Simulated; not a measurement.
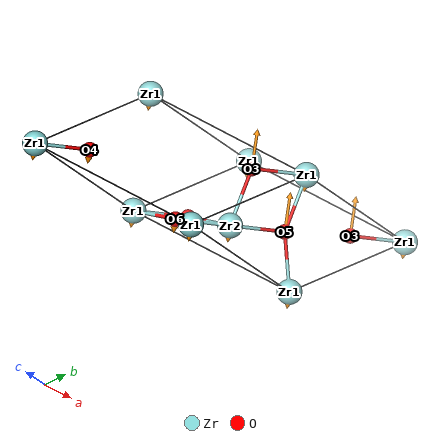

The system is ZrO₂ (I4_1/amd, No. 141; 6 atoms in the cell); the picture shows the reference structure; orange arrows give the pattern of the mode. The energy is mapped over a normal mode and a strain (zone-centre modes of the 6-atom cell of this scan) (x along [1 0 0], y along [0 1 0], z along [0 0 1] of the conventional cell). The first coordinate is: amplitude of mode 12 (454 cm⁻¹), largest displacement in the unstrained cell; the second: strain +e along z and -e/2 along x and y. Nothing is relaxed (the pattern is fixed in fractional coordinates). The grid has 9 × 7 points; 35 points were computed and 28 follow by symmetry. Points are written as (first, second). Energies are in eV per cell, from the lowest grid point. Method: DFT PBEsol, scalar-relativistic, plane waves, PAW. Settings: cutoff 520 eV, k-mesh 8×8×8, gaussian smearing 0.05 eV, no spin polarisation.

Its coordinates:

```xyz
6
Lattice="-1.9993 1.9993 5.3257 1.9993 -1.9993 5.3257 1.9993 1.9993 -5.3257" Properties=species:S:1:pos:R:3 pbc="T T T"
Zr    0.0000    0.0000    0.0000
Zr    0.0000    1.9993    2.6629
O     0.0000    0.0000    8.5066
O     0.0000    0.0000    2.1448
O     0.0000    1.9993    4.8077
O     0.0000    1.9993    0.5180
```

The input of one point:

```yaml
crystal:
  lattice:
    - [-1.9993061926, 1.9993061926, 5.3257106096]
    - [1.9993061926, -1.9993061926, 5.3257106096]
    - [1.9993061926, 1.9993061926, -5.3257106096]
  atoms:
    - { symbol: Zr, position: [0.0, 0.0, 0.0] }
    - { symbol: Zr, position: [0.75, 0.25, 0.5] }
    - { symbol: O, position: [0.7986360274, 0.7986360274, 0.0] }
    - { symbol: O, position: [0.2013639726, 0.2013639726, 0.0] }
    - { symbol: O, position: [0.9513639726, 0.4513639726, 0.5] }
    - { symbol: O, position: [0.5486360274, 0.0486360274, 0.5] }
basis:
  ecutwfc: 520.0
kpoints:
  mp_grid: { grid: [8, 8, 8] }
hamiltonian:
  xc: pbesol
  pseudopotentials: { kind: paw, paw: { folder: soft_1 } }
scf:
  occupations: { method: gaussian, width: 0.05 }
output:
  forces: true
  stress: true
  eigenvalues: true
```

Range: amplitude of mode 12 (454 cm⁻¹), largest displacement in the unstrained cell from −0.127 to 0.127 Å; strain +e along z and -e/2 along x and y from −7.00 to 7.00 %.

### What landscape does the calculation give?

The lowest grid point is at (0.000 Å, 0.00 %). No other kind of well shows on this grid. The highest grid point, (−0.127 Å, −7.00 %), lies 0.706 eV above the lowest. The gap on the k-mesh is 3.9 eV at the lowest point and runs from 3.5 to 4.5 eV over the map.

```tsv
second ↓, first →	−0.127	−0.095	−0.064	−0.032	0.000	0.032	0.064	0.095	0.127
7.00	0.701	0.552	0.451	0.391	0.372	0.391	0.451	0.552	0.701
4.67	0.472	0.337	0.245	0.191	0.173	0.191	0.245	0.337	0.472
2.33	0.315	0.193	0.110	0.061	0.045	0.061	0.110	0.193	0.315
0.00	0.241	0.131	0.057	0.014	0.000	0.014	0.057	0.131	0.241
−2.33	0.265	0.168	0.103	0.065	0.053	0.065	0.103	0.168	0.265
−4.67	0.411	0.326	0.270	0.237	0.227	0.237	0.270	0.326	0.411
−7.00	0.706	0.635	0.588	0.561	0.552	0.561	0.588	0.635	0.706
```

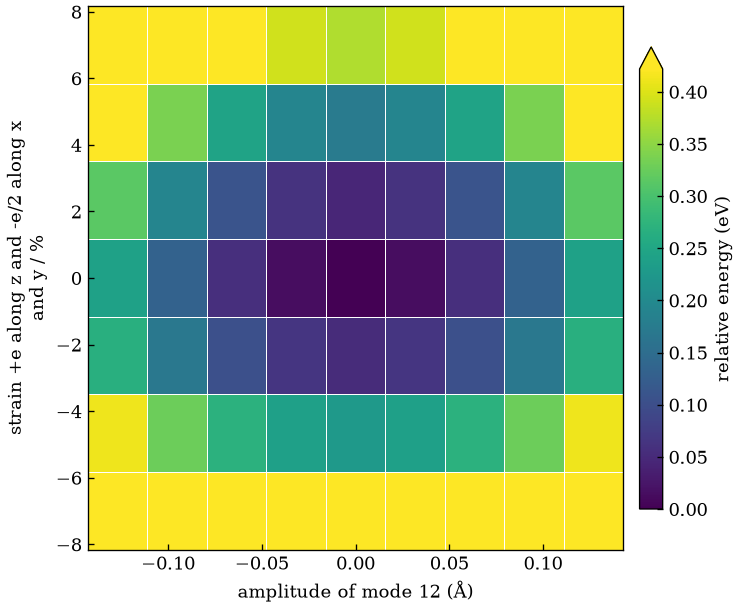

In the figure: one coloured cell a grid point, one colour for all values above the top of the scale.

The whole map (35 points run) took 16 min on 2 threads of Arm Neoverse N1, on a shared host.
